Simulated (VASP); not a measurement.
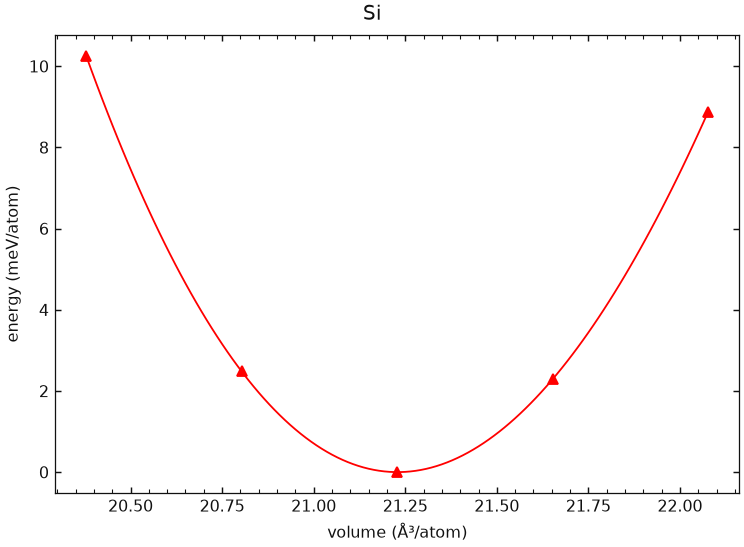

The figure shows the energy against volume for Si, space group I4/mmm (No. 139).

Cell as given: a = 5.079 Å, b = 5.079 Å, c = 5.079 Å, α = 98.23°, β = 98.23°, γ = 135.55°; 4 atoms.

How it was computed, with VASP 6.6.1: plane-wave DFT, no spin polarisation; energies at scaled volumes of the given cell, shape and fractions fixed, counted from the fit's minimum, third-order Birch-Murnaghan fit. Level: r2SCAN.

- k mesh: 8×8×8
- occupations: Gaussian
- smearing width: 0.02 eV
- potentials: VASP PAW PBE potentials, recommended
- wave cutoff: 520 eV

Tabulate the plotted points.

```tsv
volume (Å³/atom)	energy (meV/atom)
20.38	10.25
20.80	2.48
21.23	0.00
21.65	2.29
22.08	8.88
```

Note: the atomic fractions, and in a volume scan the shape, are frozen while scaling, which makes layered, chain and framework solids too stiff.

Cost: 6 timed runs behind this (r2SCAN equation of state; inputs of 4 atoms) needed 61 s to 5.5 min of wall time each (median 68 s), on 2 MPI ranks of Intel Xeon 6975P-C (Granite Rapids). Launch command: `mpirun -np 2 vasp_std > vasp.out`. The hosts were shared with other jobs, which can slow a run.
